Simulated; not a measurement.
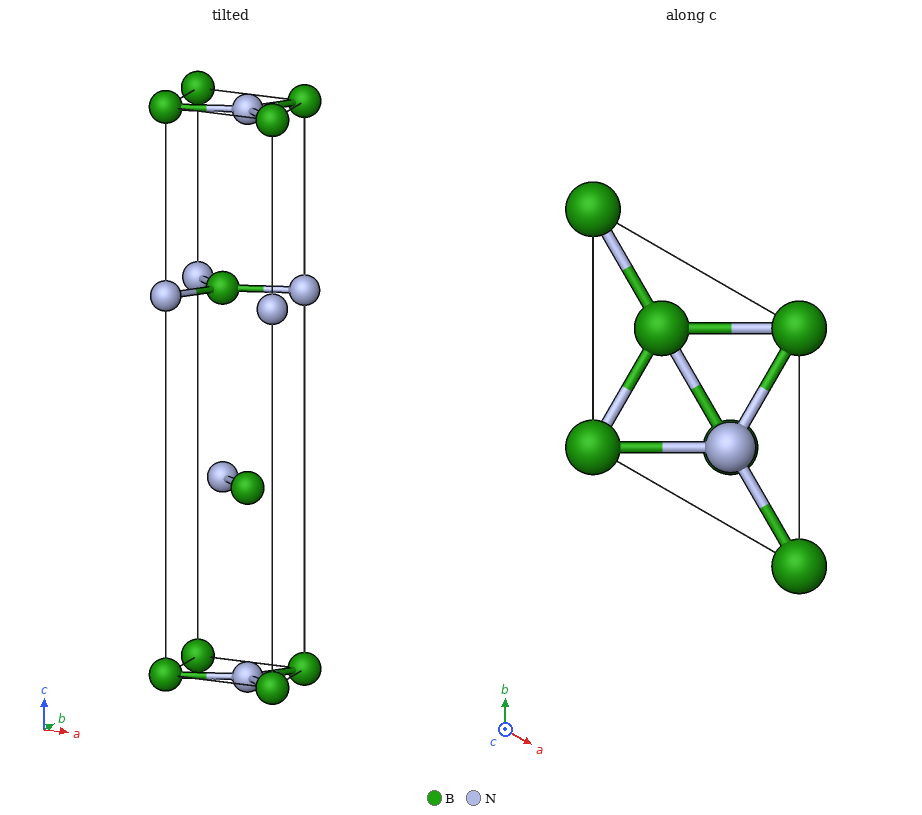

This ball-and-stick model is shown slightly off an axis and along the c axis. The conventional unit cell is outlined; an atom on or near a face, edge or corner is repeated at each equivalent position. Cell: a = 2.51 Å, b = 2.51 Å, c = 9.88 Å, α = 90.00°, β = 90.00°, γ = 120.00°.

The initial geometry was a structure listed in the Materials Project. Earlier steps of the study may have refined or changed the cell and positions. It was run through an electronic-structure code as a DFT input.

Question: Explain the picture.

Answer: The formula is BN. The structure has R3m (No. 160) symmetry and a rhombohedral (trigonal R) lattice. Counting shared atoms by their share gives 3 B, 3 N, or 6 atoms. The neighbours of B are three N in a trigonal planar arrangement at about 1.4 Å. The neighbours of N are three B in a trigonal planar arrangement at about 1.4 Å. The contacts within bonding distance build BN layers parallel to (001).

Computed with DFT PBE+D3(BJ), scalar-relativistic, plane waves, PAW. Settings: plane-wave cutoff 420 eV, k-points about 0.25 Å⁻¹ apart, Gaussian smearing of 0.02 eV, no spin polarisation.

Question: Predict the gap.

Answer: An insulator at this level, with a gap of 4.17 eV, indirect.

Question: How charged are the atoms, by the Bader scheme?

Answer: B +2.22 e; N -2.22 e.

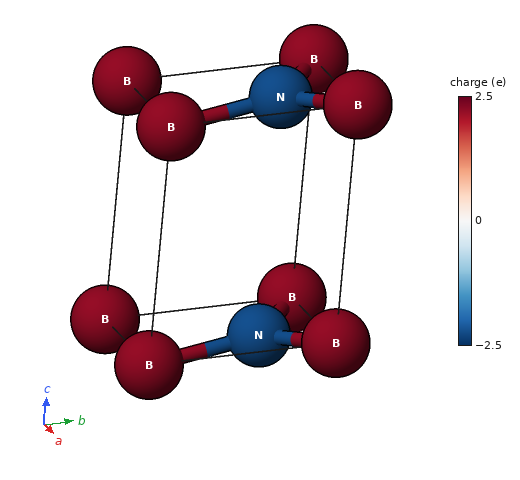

The atoms coloured by those charges. The run's cell of 2 atoms is drawn in a reduced setting, so axes and origin can differ from the first picture.

Question: Is the structure relaxed at this level of theory?

Answer: Yes. All forces vanish to within 0.01 eV/Å. The pressure is 0.0 GPa, close to zero.

Run time: the PBE+D3(BJ) single point behind this (2 atoms in its input) took 91 s (wall time) on one thread of Intel Xeon at 2.5 GHz (Skylake/Cascade Lake), with a peak memory of 0.34 GiB. Command: `dft run input.yaml --threads 1 --pin off --max-ram 2560MiB --backend cpu --events-out ev --progress --plain --runs-dir out`. The host was shared with other jobs. The program was a development build.
